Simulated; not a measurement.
Al (slab)

```xyz
15
Lattice="4.0626 0.0000 0.0000 -2.0313 10.5549 0.0000 0.0000 0.0000 28.9274" Properties=species:S:1:pos:R:3 pbc="T T T"
Al   -0.0388    7.0627   17.5187
Al   -0.0505    2.8108   17.4568
Al    1.9852    4.8467   17.5005
Al    1.9899    9.2777   17.5104
Al    1.9767    0.7812   17.3643
Al    1.9901    7.0847   19.3666
Al    1.9904    2.8191   19.4612
Al   -0.0457    4.9217   19.3918
Al   -0.0396    9.2327   19.3929
Al   -0.0393    0.7371   19.4543
Al   -0.0472    7.0836   21.3609
Al   -0.0351    2.8659   21.4283
Al    1.9832    4.9808   21.3745
Al    1.9952    9.1327   21.3852
Al    1.9995    0.7357   21.4234
```

Not relaxed (largest force component 0.4 eV/Å); computed without spin polarisation.

Level of theory: DFT PBE, scalar-relativistic, plane waves, PAW.

### What will maps of the valence pseudo-density and electron localisation function show?

Al–Al (2.78 Å): ρ at the midpoint is about 0.22 e/Å³; the ELF peaks at about 0.65 between the atoms.
Al–Al (2.84 Å): the density is about 0.2 e/Å³ at the midpoint; the ELF peaks at about 0.65 between the atoms.

### Metal or insulator at this level of theory?

It has no gap at the Fermi level at this level of theory.

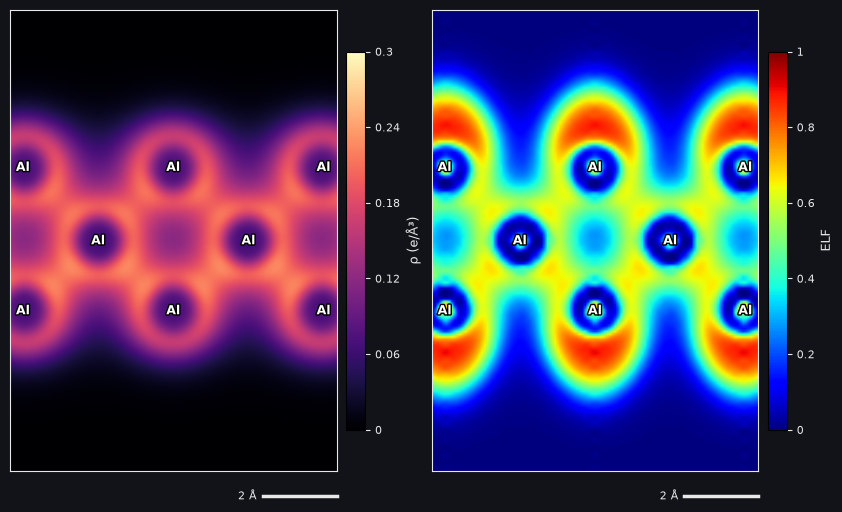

Computed valence pseudo-density and electron localisation function on the (010) plane of the calculation cell, a cut from vacuum to vacuum, in this order. 

In a PAW calculation such maps are meaningful between the atoms, not at the nuclei.

A run of the PBE single point behind this (15 atoms in its input) took 35 s on 4 threads of Arm Neoverse V1, with a peak memory of 1.8 GiB. Command: `dft run input.yaml --threads 4 --pin off --max-ram 10240MiB --backend cpu --events-out ev --progress --plain --runs-dir out`. The host was shared with other jobs. The program was a development build.
